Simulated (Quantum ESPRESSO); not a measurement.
## Ga2O3: band-structure run

System: Ga2O3 (C2/m, 10 atoms in the cell).
Method: Kohn-Sham DFT of a periodic cell, PBE, GBRV 1.5 PBE, no spin polarisation (Quantum ESPRESSO 7.5).

The structure derives from an entry of the Crystallography Open Database.

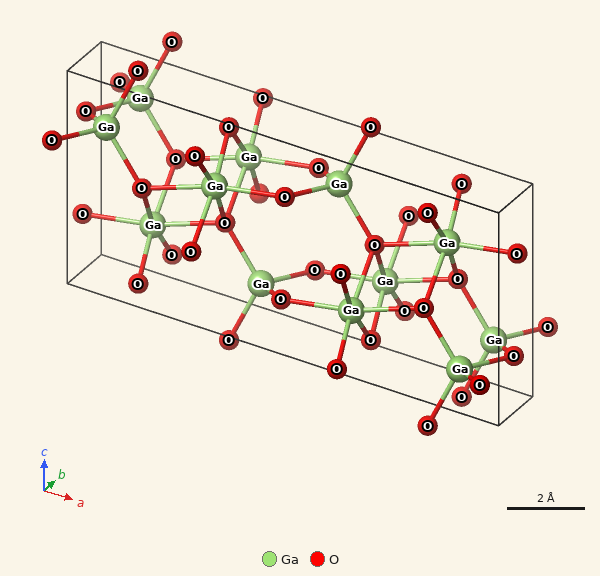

*The input geometry (ball-and-stick view of the cell 2 times as large as that of the calculation, set on its symmetry axes, seen slightly off an axis; bonded neighbours outside the cell are drawn too).*

Near neighbours in the crystal (not all of them lie inside the picture): Ga has 6 O at 1.94 to 2.07 Å; Ga has 4 O at 1.83 to 1.86 Å; O has 3 Ga at 1.83 to 1.94 Å; O has 4 Ga at 1.86 to 2.07 Å.

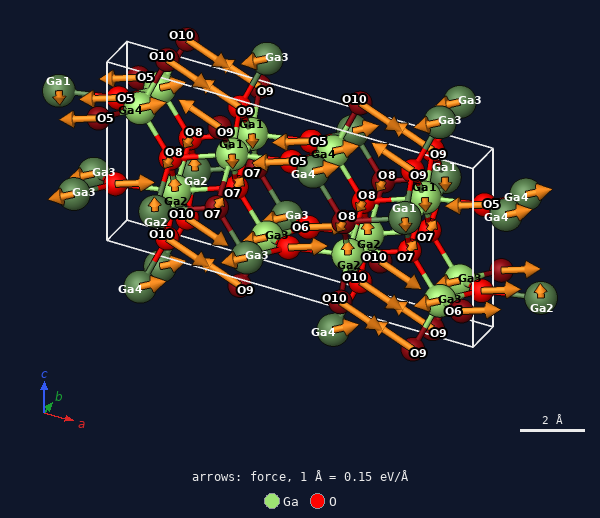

*Forces on the atoms as orange arrows (ball-and-stick view of the cell 2 times as large as that of the calculation, set on its symmetry axes, seen slightly off an axis; neighbours outside the cell are drawn fainter; atoms are numbered from 1 in the order of the input).*

The largest act on O9, O10 (0.24 eV/Å); O5, O6 (0.20 eV/Å); Ga3, Ga4 (0.14 eV/Å); Ga1, Ga2 (0.07 eV/Å). The geometry is not a stationary point of this energy.

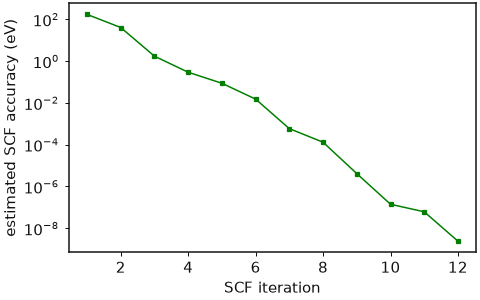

*Convergence of the self-consistent field: estimated SCF accuracy against the iteration.*

The field takes 12 iterations in all.

These pictures come from the run below.

**The input**
```
&CONTROL
  calculation = 'scf'
  prefix = 'pwscf'
  outdir = './tmp'
  pseudo_dir = './pseudo'
  tprnfor = .true.
  tstress = .true.
  disk_io = 'low'
/
&SYSTEM
  ibrav = 0
  nat = 10
  ntyp = 2
  ecutwfc = 45
  ecutrho = 360
  nbnd = 72
  occupations = 'smearing'
  smearing = 'fd'
  degauss = 0.00367493
/
&ELECTRONS
  conv_thr = 2d-09
  electron_maxstep = 120
  mixing_beta = 0.5
/
ATOMIC_SPECIES
Ga    69.7230 ga_pbe_v1.4.uspp.F.UPF
O     15.9990 o_pbe_v1.2.uspp.F.UPF
CELL_PARAMETERS angstrom
   6.1070000000   -1.5185500000    0.0000000000
   6.1070000000    1.5185500000    0.0000000000
  -1.3859888959    0.0000000000    5.6300087380
ATOMIC_POSITIONS angstrom
Ga     3.2183660972    0.0000000000    3.8620733941
Ga     7.6096450069    0.0000000000    1.7679353439
Ga    10.8239508808    0.0000000000    1.1564037948
Ga     0.0040602233    0.0000000000    4.4736049432
O      5.1267332548    0.0000000000    4.1853484958
O      5.7012778493    0.0000000000    1.4446602422
O      9.4919138503    0.0000000000    2.4591878168
O      1.3360972538    0.0000000000    3.1708209212
O      8.9709896849    0.0000000000    5.0118337786
O      1.8570214192    0.0000000000    0.6181749594
K_POINTS automatic
9 9 5 0 0 0
```

**File bands.in**
```
&CONTROL
  calculation = 'bands'
  prefix = 'pwscf'
  outdir = './tmp'
  pseudo_dir = './pseudo'
  disk_io = 'low'
  verbosity = 'high'
/
&SYSTEM
  ibrav = 0
  nat = 10
  ntyp = 2
  ecutwfc = 45
  ecutrho = 360
  nbnd = 72
  occupations = 'smearing'
  smearing = 'fd'
  degauss = 0.00367493
/
&ELECTRONS
  conv_thr = 1d-08
  electron_maxstep = 120
  mixing_beta = 0.5
  diago_full_acc = .true.
/
ATOMIC_SPECIES
Ga    69.7230 ga_pbe_v1.4.uspp.F.UPF
O     15.9990 o_pbe_v1.2.uspp.F.UPF
CELL_PARAMETERS angstrom
   6.1070000000   -1.5185500000    0.0000000000
   6.1070000000    1.5185500000    0.0000000000
  -1.3859888959    0.0000000000    5.6300087380
ATOMIC_POSITIONS angstrom
Ga     3.2183660972    0.0000000000    3.8620733941
Ga     7.6096450069    0.0000000000    1.7679353439
Ga    10.8239508808    0.0000000000    1.1564037948
Ga     0.0040602233    0.0000000000    4.4736049432
O      5.1267332548    0.0000000000    4.1853484958
O      5.7012778493    0.0000000000    1.4446602422
O      9.4919138503    0.0000000000    2.4591878168
O      1.3360972538    0.0000000000    3.1708209212
O      8.9709896849    0.0000000000    5.0118337786
O      1.8570214192    0.0000000000    0.6181749594
K_POINTS crystal
60
 0.0000000000  0.5000000000  0.0000000000 1
 0.0000000000  0.4444444444  0.0000000000 1
 0.0000000000  0.3888888889  0.0000000000 1
 0.0000000000  0.3333333333  0.0000000000 1
 0.0000000000  0.2777777778  0.0000000000 1
 0.0000000000  0.2222222222  0.0000000000 1
 0.0000000000  0.1666666667  0.0000000000 1
 0.0000000000  0.1111111111  0.0000000000 1
 0.0000000000  0.0555555556  0.0000000000 1
 0.0000000000  0.0000000000  0.0000000000 1
 0.0000000000  0.0000000000 -0.1250000000 1
 0.0000000000  0.0000000000 -0.2500000000 1
 0.0000000000  0.0000000000 -0.3750000000 1
 0.0000000000  0.0000000000 -0.5000000000 1
 0.0000000000  0.5000000000 -0.5000000000 1
 0.0000000000  0.4545454545 -0.4545454545 1
 0.0000000000  0.4090909091 -0.4090909091 1
 0.0000000000  0.3636363636 -0.3636363636 1
 0.0000000000  0.3181818182 -0.3181818182 1
 0.0000000000  0.2727272727 -0.2727272727 1
 0.0000000000  0.2272727273 -0.2272727273 1
 0.0000000000  0.1818181818 -0.1818181818 1
 0.0000000000  0.1363636364 -0.1363636364 1
 0.0000000000  0.0909090909 -0.0909090909 1
 0.0000000000  0.0454545455 -0.0454545455 1
 0.0000000000  0.0000000000  0.0000000000 1
-0.0833333333 -0.0833333333  0.0833333333 1
-0.1666666667 -0.1666666667  0.1666666667 1
-0.2500000000 -0.2500000000  0.2500000000 1
-0.3333333333 -0.3333333333  0.3333333333 1
-0.4166666667 -0.4166666667  0.4166666667 1
-0.5000000000 -0.5000000000  0.5000000000 1
-0.5000000000  0.0000000000  0.5000000000 1
-0.4545454545  0.0000000000  0.4545454545 1
-0.4090909091  0.0000000000  0.4090909091 1
-0.3636363636  0.0000000000  0.3636363636 1
-0.3181818182  0.0000000000  0.3181818182 1
-0.2727272727  0.0000000000  0.2727272727 1
-0.2272727273  0.0000000000  0.2272727273 1
-0.1818181818  0.0000000000  0.1818181818 1
-0.1363636364  0.0000000000  0.1363636364 1
-0.0909090909  0.0000000000  0.0909090909 1
-0.0454545455  0.0000000000  0.0454545455 1
 0.0000000000  0.0000000000  0.0000000000 1
-0.1000000000 -0.1000000000  0.0000000000 1
-0.2000000000 -0.2000000000  0.0000000000 1
-0.3000000000 -0.3000000000  0.0000000000 1
-0.4000000000 -0.4000000000  0.0000000000 1
-0.5000000000 -0.5000000000  0.0000000000 1
-0.5000000000  0.0000000000  0.0000000000 1
-0.4500000000  0.0000000000  0.0000000000 1
-0.4000000000  0.0000000000  0.0000000000 1
-0.3500000000  0.0000000000  0.0000000000 1
-0.3000000000  0.0000000000  0.0000000000 1
-0.2500000000  0.0000000000  0.0000000000 1
-0.2000000000  0.0000000000  0.0000000000 1
-0.1500000000  0.0000000000  0.0000000000 1
-0.1000000000  0.0000000000  0.0000000000 1
-0.0500000000  0.0000000000  0.0000000000 1
 0.0000000000  0.0000000000  0.0000000000 1
```

Launched with:
```bash
OMP_NUM_THREADS=1 mpirun -n 2 pw.x -nk 2 -in pw.in > pw.out
OMP_NUM_THREADS=1 mpirun -n 2 pw.x -nk 2 -in bands.in > bands.out
```

**The program's output**
```
This program is part of the open-source Quantum ESPRESSO suite
     for quantum simulation of materials; please cite
         "P. Giannozzi et al., J. Phys.:Condens. Matter 21 395502 (2009);
         "P. Giannozzi et al., J. Phys.:Condens. Matter 29 465901 (2017);
         "P. Giannozzi et al., J. Chem. Phys. 152 154105 (2020);
          URL
     in publications or presentations arising from this work. More details at

     Message from routine setup:
     using ibrav=0 with symmetry is DISCOURAGED, use correct ibrav instead

     K-points division:     npool     =       2
     Subspace diagonalization in iterative solution of the eigenvalue problem:
     a serial algorithm will be used

     G-vector sticks info
     --------------------
     sticks:   dense  smooth     PW     G-vecs:    dense   smooth      PW
     Sum        1897     953    315                81303    28777    5439

     Using Slab Decomposition

     bravais-lattice index     =            0
     lattice parameter (alat)  =      11.8920  a.u.
     unit-cell volume          =     704.6812 (a.u.)^3
     number of atoms/cell      =           10
     number of atomic types    =            2
     number of electrons       =       112.00
     number of Kohn-Sham states=           72
     kinetic-energy cutoff     =      45.0000  Ry
     charge density cutoff     =     360.0000  Ry
     scf convergence threshold =      2.0E-09
     mixing beta               =       0.5000
     number of iterations used =            8  plain     mixing
     Exchange-correlation= SLA  PW   PBE  PBE
                           (   1   4   3   4   0   0   0)

     celldm(1)=  11.891986  celldm(2)=   0.000000  celldm(3)=   0.000000
     celldm(4)=   0.000000  celldm(5)=   0.000000  celldm(6)=   0.000000

     crystal axes: (cart. coord. in units of alat)
               a(1) = (   0.970448  -0.241309   0.000000 )
               a(2) = (   0.970448   0.241309   0.000000 )
               a(3) = (  -0.220244   0.000000   0.894651 )

     reciprocal axes: (cart. coord. in units 2 pi/alat)
               b(1) = (  0.515226 -2.072032  0.126838 )
               b(2) = (  0.515226  2.072032  0.126838 )
               b(3) = ( -0.000000  0.000000  1.117755 )

     PseudoPot. # 1 for Ga read from file:
     ga_pbe_v1.4.uspp.F.UPF
     Pseudo is Ultrasoft + core correction, Zval = 19.0
     Generated by new atomic code, or converted to UPF format
     Using radial grid of  871 points,  6 beta functions with:
                l(1) =   0
                l(2) =   0
                l(3) =   1
                l(4) =   1
                l(5) =   2
                l(6) =   2
     Q(r) pseudized with  8 coefficients,  rinner =    1.250   1.250   1.250
                                                       1.250   1.250

     PseudoPot. # 2 for O  read from file:
     o_pbe_v1.2.uspp.F.UPF
     Pseudo is Ultrasoft + core correction, Zval =  6.0
     Generated by new atomic code, or converted to UPF format
     Using radial grid of  737 points,  5 beta functions with:
                l(1) =   0
                l(2) =   0
                l(3) =   1
                l(4) =   1
                l(5) =   2
     Q(r) pseudized with  8 coefficients,  rinner =    0.900   0.900   0.900
                                                       0.900   0.900

     atomic species   valence    mass     pseudopotential
     Ga               19.00    69.72300     Ga( 1.00)
     O                 6.00    15.99900     O ( 1.00)

      4 Sym. Ops., with inversion, found

   Cartesian axes

     site n.     atom                  positions (alat units)
         1        Ga     tau(   1) = (   0.5114226   0.0000000   0.6137126  )
         2        Ga     tau(   2) = (   1.2092299   0.0000000   0.2809382  )
         3        Ga     tau(   3) = (   1.7200074   0.0000000   0.1837613  )
         4        Ga     tau(   4) = (   0.0006452   0.0000000   0.7108895  )
         5        O      tau(   5) = (   0.8146765   0.0000000   0.6650834  )
         6        O      tau(   6) = (   0.9059760   0.0000000   0.2295674  )
         7        O      tau(   7) = (   1.5083366   0.0000000   0.3907835  )
         8        O      tau(   8) = (   0.2123159   0.0000000   0.5038673  )
         9        O      tau(   9) = (   1.4255579   0.0000000   0.7964182  )
        10        O      tau(  10) = (   0.2950947   0.0000000   0.0982327  )

     number of k points=   115  Fermi-Dirac smearing, width (Ry)=  0.0037

     Number of k-points >= 100: set verbosity='high' to print them.

     Dense  grid:    81303 G-vectors     FFT dimensions: (  72,  72,  72)

     Smooth grid:    28777 G-vectors     FFT dimensions: (  54,  54,  48)

     Check: negative core charge=   -0.000002

     Initial potential from superposition of free atoms

     starting charge     108.0000, renormalised to     112.0000
     Starting wfcs are   72 randomized atomic wfcs

     Self-consistent Calculation

     iteration #  1     ecut=    45.00 Ry     beta= 0.50
     Davidson diagonalization with overlap
     ethr =  1.00E-02,  avg # of iterations =  5.3

     total energy              =   -1850.39993206 Ry
     estimated scf accuracy    <      12.59466261 Ry

     iteration #  2     ecut=    45.00 Ry     beta= 0.50
     Davidson diagonalization with overlap
     ethr =  1.00E-02,  avg # of iterations =  2.0

     total energy              =   -1855.17257025 Ry
     estimated scf accuracy    <       2.92130223 Ry

     iteration #  3     ecut=    45.00 Ry     beta= 0.50
     Davidson diagonalization with overlap
     ethr =  2.61E-03,  avg # of iterations =  2.0

     total energy              =   -1855.60955166 Ry
     estimated scf accuracy    <       0.12631199 Ry

     iteration #  4     ecut=    45.00 Ry     beta= 0.50
     Davidson diagonalization with overlap
     ethr =  1.13E-04,  avg # of iterations =  3.9

     total energy              =   -1855.61571737 Ry
     estimated scf accuracy    <       0.02127685 Ry

     iteration #  5     ecut=    45.00 Ry     beta= 0.50
     Davidson diagonalization with overlap
     ethr =  1.90E-05,  avg # of iterations =  4.9

     total energy              =   -1855.61961273 Ry
     estimated scf accuracy    <       0.00629628 Ry

     iteration #  6     ecut=    45.00 Ry     beta= 0.50
     Davidson diagonalization with overlap
     ethr =  5.62E-06,  avg # of iterations =  2.8

     total energy              =   -1855.61984363 Ry
     estimated scf accuracy    <       0.00109859 Ry

     iteration #  7     ecut=    45.00 Ry     beta= 0.50
     Davidson diagonalization with overlap
     ethr =  9.81E-07,  avg # of iterations =  4.0

     total energy              =   -1855.62021880 Ry
     estimated scf accuracy    <       0.00004260 Ry

     iteration #  8     ecut=    45.00 Ry     beta= 0.50
     Davidson diagonalization with overlap
     ethr =  3.80E-08,  avg # of iterations =  3.6

     total energy              =   -1855.62022488 Ry
     estimated scf accuracy    <       0.00000923 Ry

     iteration #  9     ecut=    45.00 Ry     beta= 0.50
     Davidson diagonalization with overlap
     ethr =  8.25E-09,  avg # of iterations =  2.1

     total energy              =   -1855.62022643 Ry
     estimated scf accuracy    <       0.00000030 Ry

     iteration # 10     ecut=    45.00 Ry     beta= 0.50
     Davidson diagonalization with overlap
     ethr =  2.70E-10,  avg # of iterations =  2.1

     total energy              =   -1855.62022649 Ry
     estimated scf accuracy    <       0.00000001 Ry

     iteration # 11     ecut=    45.00 Ry     beta= 0.50
     Davidson diagonalization with overlap
     ethr =  1.31E-11,  avg # of iterations =  2.7

     total energy              =   -1855.62022649 Ry
     estimated scf accuracy    <          4.5E-09 Ry

     iteration # 12     ecut=    45.00 Ry     beta= 0.50
     Davidson diagonalization with overlap
     ethr =  4.02E-12,  avg # of iterations =  2.4

     End of self-consistent calculation

     Number of k-points >= 100: set verbosity='high' to print the bands.

     the Fermi energy is    10.5778 ev

!    total energy              =   -1855.62022649 Ry
     estimated scf accuracy    <          1.8E-10 Ry
     smearing contrib. (-TS)   =      -0.00000000 Ry
     internal energy E=F+TS    =   -1855.62022649 Ry

     The total energy is F=E-TS. E is the sum of the following terms:
     one-electron contribution =   -1414.49411395 Ry
     hartree contribution      =     770.10190422 Ry
     xc contribution           =    -239.08744911 Ry
     ewald contribution        =    -972.14056765 Ry

     convergence has been achieved in  12 iterations

     Forces acting on atoms (cartesian axes, Ry/au):

     atom    1 type  1   force =     0.00085746   -0.00000000   -0.00271943
     atom    2 type  1   force =    -0.00085746   -0.00000000    0.00271943
     atom    3 type  1   force =    -0.00469368   -0.00000000   -0.00253557
     atom    4 type  1   force =     0.00469368    0.00000000    0.00253557
     atom    5 type  2   force =    -0.00729906    0.00000000   -0.00246791
     atom    6 type  2   force =     0.00729906    0.00000000    0.00246791
     atom    7 type  2   force =     0.00074680    0.00000000    0.00237829
     atom    8 type  2   force =    -0.00074680    0.00000000   -0.00237829
     atom    9 type  2   force =    -0.00899001   -0.00000000    0.00300630
     atom   10 type  2   force =     0.00899001    0.00000000   -0.00300630

     Total force =     0.019597     Total SCF correction =     0.000017

     Computing stress (Cartesian axis) and pressure

          total   stress  (Ry/bohr**3)                   (kbar)     P=       96.08
   0.00063537  -0.00000000   0.00001166           93.47       -0.00        1.71
  -0.00000000   0.00070626  -0.00000000           -0.00      103.90       -0.00
   0.00001166  -0.00000000   0.00061770            1.71       -0.00       90.87

=------------------------------------------------------------------------------=
   JOB DONE.
=------------------------------------------------------------------------------=
```

**Results in brief**

```tsv
quantity	value
outcome	converged
space group (tolerance 0.01 Å)	C2/m (12)
electrons treated	112
free energy	−25246.9994 eV
Fermi energy	10.578 eV
gap on the k-point mesh	2.47 eV
gap on the band path	2.47 eV
pressure	9.61 GPa
largest force (length of the vector)	0.244 eV/Å
hardware	2 threads of Arm Neoverse V2, 24 GiB of memory available, shared host
wall time	14 min (CPU time 27 min)
peak memory	0.86 GiB
```

**Remarks**

The cell is under a pressure of 9.6 GPa at this level, so it is not at its volume of zero pressure.
